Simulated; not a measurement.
In: geometry relaxation (part 1 of 2)

The run: geometry relaxation of In (I4/mmm, 1 atom in the cell). Method and program: DFT PBE, scalar-relativistic, plane waves, PAW, no spin polarisation.

The structure derives from an entry of the Crystallography Open Database. Figures and captions count atoms from 1; the log counts them from 0 in places.

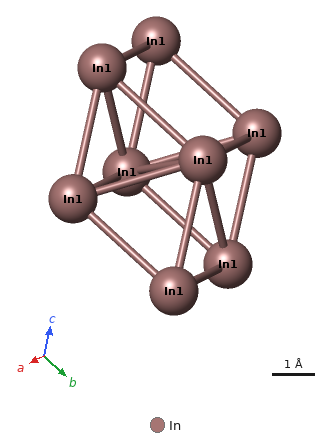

Fig. 1: The input geometry (ball-and-stick view of the cell of the calculation, seen slightly off an axis; atoms are numbered from 1 in the order of the input). An atom can appear more than once, as a periodic image.

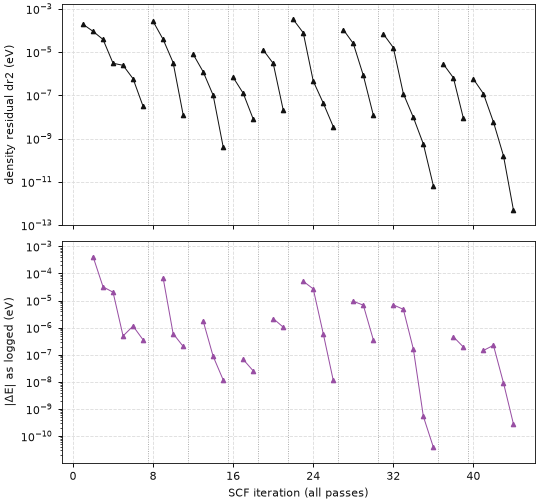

Fig. 2: Convergence of the self-consistent field: density residual dr2 and size of the energy change against the SCF iteration. The dotted lines part the SCF passes of the relaxation: geometry steps, rejected trials and re-solves on a re-selected basis. The 10 passes take 3 to 7 iterations each, 44 in all.

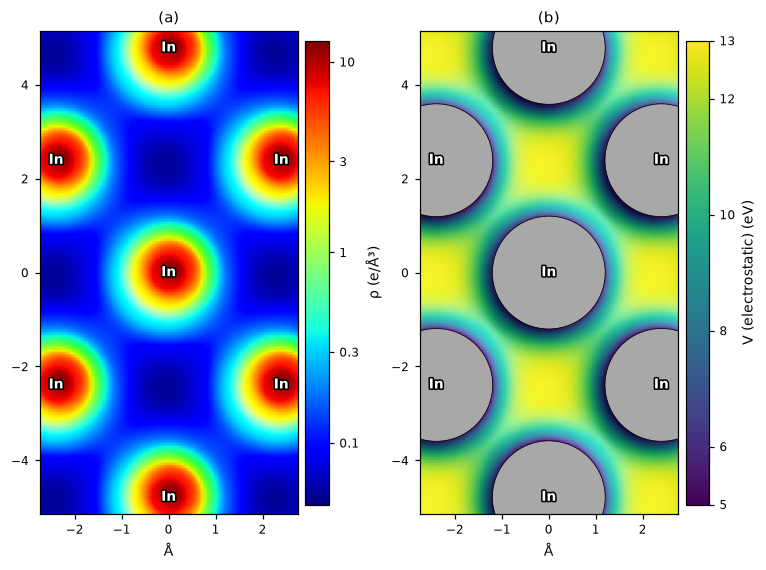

Fig. 3: (a) valence charge density (pseudo); (b) electrostatic potential energy of an electron on the (100) plane of the conventional cell. Grey discs, where drawn, cover atomic cores. The section cuts through In sites. In–In (3.39 Å): ρ at the midpoint is about 0.12 e/Å³. Away from the nuclei the density in this plane falls to 0.05 e/Å³ at its lowest. Outside the cores the potential energy rises away from the atoms and is highest about 2.4 Å from the nearest atoms; outside the discs it spans about 7 eV, and its zero is arbitrary. The plotted fields are those of the smooth pseudo-waves, so they aren't physical inside the PAW spheres.

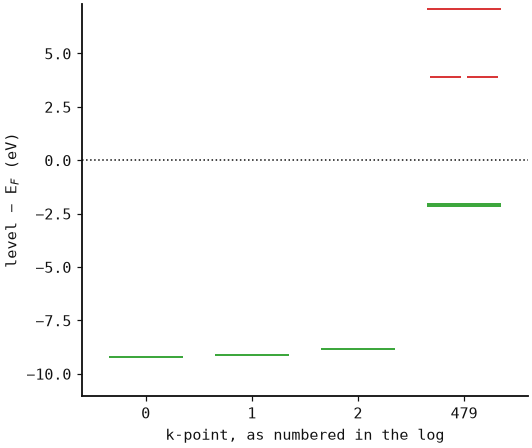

Fig. 4: Kohn–Sham levels near the Fermi level (dotted) at the few k-points that the log prints; levels within 0.02 eV of each other stand side by side. The system is metallic on the full mesh.

The input that produced these results follows, with the program's output.

### The input
```yaml
crystal:
  lattice:
    - [-1.62547, 1.62547, 2.4737]
    - [1.62547, -1.62547, 2.4737]
    - [1.62547, 1.62547, -2.4737]
  atoms:
    - { symbol: In, position: [0.0, 0.0, 0.0] }
basis:
  ecutwfc: 420
kpoints:
  mp_grid: { grid: [18, 18, 18] }
hamiltonian:
  xc: pbe
scf:
  occupations: { method: gaussian, width: 0.1 }
output:
  forces: true
  stress: true
  eigenvalues: true
  write_density: true
  write_potential: true
  elf: true
  volumetric_format: npy
relax:
  adjacent_minimum: "off"
  f_tol: 0.005
  max_steps: 80
  cell: { stress_tol: 0.05 }
```

Run as:
```bash
dft run input.yaml --threads 1 --pin off --max-ram 2560MiB --backend cpu --events-out ev --progress --plain --runs-dir out
```

### What the program printed
```
Engine: dft, aarch64-unknown-linux-gnu
Pseudopotentials: kind: paw
Pseudopotential: In, paw, valence charge 13, recommended cutoff 420 eV (normal), In.paw
Functional definition: PBE
  parameter kappa = 0.804
  parameter beta = 0.06672455060314922
  exchange = pbe_x(kappa = kappa, mu = beta*pi^2/3)
  correlation = pbe_c(beta = beta)
Crystal: 1 atoms, lattice volume = 26.144 Å³
Basis set: ecut = 420 eV, 533 PW (Γ), exchange–correlation on 48×48×48 points (8 copies of the dense FFT grid, shifted against one another)
Bands: 11, of which v1, the nominal top of the filled ones, is band 7 counted from 1 (6 counted from 0)
Symmetry: 16 space group operations
Space group: I4/mmm (ITA 139), of the structure as read, at distance tolerance 3.0e-5 Å
k-points: 480 of 5832
Non-local potential: In, projectors of the file, l = 0: 2, l = 1: 2, l = 2: 2, l = 3: 2
PAW form: soft (Blöchl's): semilocal exchange-correlation on the pseudo side does not see the compensation charge
PAW one-centre angular grid: In, 590 points (default); XC on 64 Gauss nodes
Initial density: superposition of atomic densities (neutral atoms: chi_scale 0, normalization atom), corrected by the library's trained network
Initial wavefunctions: pseudopotential atomic-orbital guess
Functional: x = pbe(κ = 0.804, μ = 0.2195149727645171), c = pbe(β = 0.06672455060314922)
SCF iter   1: F=—  HF=-5597.837962 eV  |F-HF|=—  |Δ(HF+E_count)|=         —  Δρ=1.01e-3  dr2=1.94e-4  ethr=1.77e-3  ⟨swp⟩=4.9  Hψ=31078  notcnv=0
preconditioner: auto → none  [metal: Δε(μ)=0.010 eV  Ē_g=19.727 eV  σ=0.100 eV  W_gap=0.06  n_scr=8 (ndim 8)  ℏωp=26.2 eV  f_vac=0.000  D(μ)=0.53/eV (n_scr^D=0)  sad-step TF]
SCF iter   2: F=—  HF=-5597.837542 eV  |F-HF|=—  |Δ(HF+E_count)|=   4.20e-4  Δρ=5.78e-4  dr2=9.15e-5  ethr=1.49e-6  ⟨swp⟩=2.1  Hψ=11631  notcnv=0
SCF iter   3: F=—  HF=-5597.837575 eV  |F-HF|=—  |Δ(HF+E_count)|=   3.22e-5  Δρ=4.73e-4  dr2=3.86e-5  ethr=7.04e-7  ⟨swp⟩=2.0  Hψ=8175  notcnv=0
SCF iter   4: F=—  HF=-5597.837554 eV  |F-HF|=—  |Δ(HF+E_count)|=   2.04e-5  Δρ=1.38e-4  dr2=3.06e-6  ethr=2.97e-7  ⟨swp⟩=2.3  Hψ=8057  notcnv=0
SCF iter   5: F=—  HF=-5597.837554 eV  |F-HF|=—  |Δ(HF+E_count)|=   4.98e-7  Δρ=1.26e-4  dr2=2.46e-6  ethr=2.36e-8  ⟨swp⟩=2.0  Hψ=8178  notcnv=0
SCF iter   6: F=—  HF=-5597.837553 eV  |F-HF|=—  |Δ(HF+E_count)|=   1.15e-6  Δρ=6.24e-5  dr2=5.89e-7  ethr=1.89e-8  ⟨swp⟩=2.0  Hψ=7557  notcnv=0
SCF iter   7: F=-5597.837552 eV  HF=-5597.837552 eV  |F-HF|=4.03e-8  |Δ(HF+E_count)|=   3.58e-7  Δρ=1.43e-5  dr2=3.12e-8  ethr=7.69e-10  ⟨swp⟩=7.8  Hψ=30933  notcnv=0
SCF 1 converged in 7 iterations: F = -5597.837552 eV  dr2 = 3.12e-8
  greatest PAW one-centre occupation: 0.981 electrons in one spin orbital (limit 2), on the In atom at site 0 (counted from 0), in its partial waves of l = 2
relax step   1: F+E_penalty+E_count = -5597.83755221 eV  Δ(F+E_penalty+E_count) = +0.000e0 eV  max|allowed force component| = 0.000e0 eV/Å  Δτ_max = 0.0000 Å  P = +2.005 GPa  Ω = 26.144 Å³  (7 SCF iters, dr2 threshold 1.00e-7 eV, accepted)
Crystal: 1 atoms, lattice volume = 27.297 Å³
Basis set: ecut = 420 eV, 549 PW (Γ), exchange–correlation on 48×48×48 points (8 copies of the dense FFT grid, shifted against one another)
Initial density: handed on by an earlier stage of this run
Initial wavefunctions: those handed on with the density
iter 1 solved again at ethr=1.78e-6 eV; its pass at ethr=3.10e-3 eV (dr2=2.32e-4 eV) is discarded
SCF iter   1: F=—  HF=-5597.845308 eV  |F-HF|=—  |Δ(HF+E_count)|=         —  Δρ=8.83e-4  dr2=2.65e-4  ethr=1.78e-6  ⟨swp⟩=2.3  Hψ=47155  notcnv=0
preconditioner: auto → none  [metal: Δε(μ)=0.029 eV  Ē_g=19.507 eV  σ=0.100 eV  W_gap=0.16  n_scr=8 (ndim 8)  ℏωp=25.6 eV  f_vac=0.000  D(μ)=0.52/eV (n_scr^D=0)]
SCF iter   2: F=—  HF=-5597.845239 eV  |F-HF|=—  |Δ(HF+E_count)|=   6.94e-5  Δρ=5.17e-4  dr2=3.90e-5  ethr=1.78e-6  ⟨swp⟩=2.7  Hψ=9043  notcnv=0
SCF iter   3: F=—  HF=-5597.845238 eV  |F-HF|=—  |Δ(HF+E_count)|=   6.09e-7  Δρ=1.23e-4  dr2=3.30e-6  ethr=3.00e-7  ⟨swp⟩=1.0  Hψ=5280  notcnv=0
SCF iter   4: F=-5597.845239 eV  HF=-5597.845239 eV  |F-HF|=3.88e-9  |Δ(HF+E_count)|=   2.06e-7  Δρ=7.93e-6  dr2=1.29e-8  ethr=7.69e-10  ⟨swp⟩=7.3  Hψ=38773  notcnv=0
SCF 2 converged in 4 iterations: F = -5597.845239 eV  dr2 = 1.29e-8
relax step   2: F+E_penalty+E_count = -5597.84523864 eV  Δ(F+E_penalty+E_count) = -7.686e-3 eV  max|allowed force component| = 0.000e0 eV/Å  Δτ_max = 0.0000 Å  P = +0.288 GPa  Ω = 27.297 Å³  energy of the carried Pulay correction = -3.065e-4 eV  (4 SCF iters, dr2 threshold 1.00e-7 eV, accepted)
Crystal: 1 atoms, lattice volume = 27.504 Å³
iter 1 solved again at ethr=3.90e-8 eV; its pass at ethr=3.10e-3 eV (dr2=5.06e-6 eV) is discarded
SCF iter   1: F=—  HF=-5597.845412 eV  |F-HF|=—  |Δ(HF+E_count)|=         —  Δρ=1.55e-4  dr2=8.04e-6  ethr=3.90e-8  ⟨swp⟩=3.0  Hψ=45519  notcnv=0
preconditioner: auto → none  [metal: Δε(μ)=0.042 eV  Ē_g=19.448 eV  σ=0.100 eV  W_gap=0.22  n_scr=8 (ndim 8)  ℏωp=25.5 eV  f_vac=0.000  D(μ)=0.51/eV (n_scr^D=0)]
SCF iter   2: F=—  HF=-5597.845410 eV  |F-HF|=—  |Δ(HF+E_count)|=   1.79e-6  Δρ=9.19e-5  dr2=1.24e-6  ethr=3.90e-8  ⟨swp⟩=2.0  Hψ=8208  notcnv=0
SCF iter   3: F=—  HF=-5597.845410 eV  |F-HF|=—  |Δ(HF+E_count)|=   8.81e-8  Δρ=2.15e-5  dr2=1.02e-7  ethr=9.56e-9  ⟨swp⟩=1.0  Hψ=5280  notcnv=0
SCF iter   4: F=-5597.845410 eV  HF=-5597.845410 eV  |F-HF|=1.78e-10  |Δ(HF+E_count)|=   1.20e-8  Δρ=1.50e-6  dr2=4.16e-10  ethr=7.69e-10  ⟨swp⟩=8.2  Hψ=31069  notcnv=0
SCF 3 converged in 4 iterations: F = -5597.845410 eV  dr2 = 4.16e-10
relax step   3: F+E_penalty+E_count = -5597.84541004 eV  Δ(F+E_penalty+E_count) = -1.714e-4 eV  max|allowed force component| = 0.000e0 eV/Å  Δτ_max = 0.0000 Å  P = +0.026 GPa  Ω = 27.504 Å³  energy of the carried Pulay correction = -3.590e-4 eV  (4 SCF iters, dr2 threshold 1.00e-7 eV, accepted)
Crystal: 1 atoms, lattice volume = 27.545 Å³
iter 1 solved again at ethr=1.48e-8 eV; its pass at ethr=3.10e-3 eV (dr2=1.93e-6 eV) is discarded
SCF iter   1: F=—  HF=-5597.845434 eV  |F-HF|=—  |Δ(HF+E_count)|=         —  Δρ=4.78e-5  dr2=6.81e-7  ethr=1.48e-8  ⟨swp⟩=3.0  Hψ=45259  notcnv=0
preconditioner: auto → none  [metal: Δε(μ)=0.038 eV  Ē_g=19.436 eV  σ=0.100 eV  W_gap=0.21  n_scr=8 (ndim 8)  ℏωp=25.5 eV  f_vac=0.000  D(μ)=0.50/eV (n_scr^D=0)]
SCF iter   2: F=—  HF=-5597.845434 eV  |F-HF|=—  |Δ(HF+E_count)|=   6.80e-8  Δρ=2.69e-5  dr2=1.26e-7  ethr=5.24e-9  ⟨swp⟩=2.0  Hψ=8406  notcnv=0
SCF iter   3: F=-5597.845434 eV  HF=-5597.845434 eV  |F-HF|=1.48e-9  |Δ(HF+E_count)|=   2.57e-8  Δρ=5.46e-6  dr2=8.10e-9  ethr=9.63e-11  ⟨swp⟩=6.4  Hψ=28032  notcnv=0
SCF 4 converged in 3 iterations: F = -5597.845434 eV  dr2 = 8.10e-9
relax step   4: F+E_penalty+E_count = -5597.84543439 eV  Δ(F+E_penalty+E_count) = -2.434e-5 eV  max|allowed force component| = 0.000e0 eV/Å  Δτ_max = 0.0000 Å  P = -0.023 GPa  Ω = 27.545 Å³  energy of the carried Pulay correction = -3.696e-4 eV  (3 SCF iters, dr2 threshold 1.25e-8 eV, accepted)
Crystal: 1 atoms, lattice volume = 27.529 Å³
Basis set: ecut = 420 eV, 541 PW (Γ), exchange–correlation on 48×48×48 points (8 copies of the dense FFT grid, shifted against one another)
iter 1 solved again at ethr=1.06e-7 eV; its pass at ethr=3.10e-3 eV (dr2=1.37e-5 eV) is discarded
SCF iter   1: F=—  HF=-5597.845693 eV  |F-HF|=—  |Δ(HF+E_count)|=         —  Δρ=2.22e-4  dr2=1.26e-5  ethr=1.06e-7  ⟨swp⟩=2.2  Hψ=47204  notcnv=0
preconditioner: auto → none  [metal: Δε(μ)=0.021 eV  Ē_g=19.435 eV  σ=0.100 eV  W_gap=0.12  n_scr=8 (ndim 8)  ℏωp=25.5 eV  f_vac=0.000  D(μ)=0.47/eV (n_scr^D=0)]
SCF iter   2: F=—  HF=-5597.845695 eV  |F-HF|=—  |Δ(HF+E_count)|=   2.18e-6  Δρ=1.12e-4  dr2=3.02e-6  ethr=9.71e-8  ⟨swp⟩=1.0  Hψ=5280  notcnv=0
SCF iter   3: F=-5597.845696 eV  HF=-5597.845696 eV  |F-HF|=1.23e-8  |Δ(HF+E_count)|=   1.05e-6  Δρ=1.03e-5  dr2=2.10e-8  ethr=2.74e-10  ⟨swp⟩=7.6  Hψ=35069  notcnv=0
SCF 5 converged in 3 iterations: F = -5597.845696 eV  dr2 = 2.10e-8
relax step   5: F+E_penalty+E_count = -5597.84569580 eV  Δ(F+E_penalty+E_count) = -2.614e-4 eV  max|allowed force component| = 0.000e0 eV/Å  Δτ_max = 0.0000 Å  P = -0.002 GPa  Ω = 27.529 Å³  energy of the carried Pulay correction = -3.664e-4 eV  (3 SCF iters, dr2 threshold 3.56e-8 eV, accepted)
Crystal: 1 atoms, lattice volume = 27.395 Å³
Basis set: ecut = 420 eV, 535 PW (Γ), exchange–correlation on 48×48×48 points (8 copies of the dense FFT grid, shifted against one another)
iter 1 solved again at ethr=2.32e-6 eV; its pass at ethr=3.10e-3 eV (dr2=3.01e-4 eV) is discarded
SCF iter   1: F=—  HF=-5597.847486 eV  |F-HF|=—  |Δ(HF+E_count)|=         —  Δρ=1.15e-3  dr2=3.24e-4  ethr=2.32e-6  ⟨swp⟩=2.1  Hψ=48726  notcnv=0
preconditioner: auto → none  [metal: Δε(μ)=0.002 eV  Ē_g=19.460 eV  σ=0.100 eV  W_gap=0.01  n_scr=8 (ndim 8)  ℏωp=25.6 eV  f_vac=0.000  D(μ)=0.42/eV (n_scr^D=0)]
SCF iter   2: F=—  HF=-5597.847537 eV  |F-HF|=—  |Δ(HF+E_count)|=   5.16e-5  Δρ=5.83e-4  dr2=7.88e-5  ethr=2.32e-6  ⟨swp⟩=1.0  Hψ=5280  notcnv=0
SCF iter   3: F=—  HF=-5597.847564 eV  |F-HF|=—  |Δ(HF+E_count)|=   2.70e-5  Δρ=4.95e-5  dr2=4.57e-7  ethr=6.06e-7  ⟨swp⟩=1.6  Hψ=5748  notcnv=0
SCF iter   4: F=—  HF=-5597.847563 eV  |F-HF|=—  |Δ(HF+E_count)|=   6.01e-7  Δρ=1.46e-5  dr2=4.42e-8  ethr=2.75e-10  ⟨swp⟩=9.5  Hψ=37741  notcnv=0
SCF iter   5: F=-5597.847563 eV  HF=-5597.847563 eV  |F-HF|=2.72e-9  |Δ(HF+E_count)|=   1.14e-8  Δρ=4.34e-6  dr2=3.57e-9  ethr=2.75e-10  ⟨swp⟩=6.9  Hψ=23697  notcnv=0
SCF 6 converged in 5 iterations: F = -5597.847563 eV  dr2 = 3.57e-9
relax step   6: F+E_penalty+E_count = -5597.84756348 eV  Δ(F+E_penalty+E_count) = -1.868e-3 eV  max|allowed force component| = 0.000e0 eV/Å  Δτ_max = 0.0000 Å  P = +0.127 GPa  Ω = 27.395 Å³  energy of the carried Pulay correction = -3.356e-4 eV  (5 SCF iters, dr2 threshold 3.58e-8 eV, accepted)
```

Timing: a run of the PBE cell relaxation behind this took 91 s on one thread of Arm Neoverse V1. The host was shared with other jobs. The program was a development build.
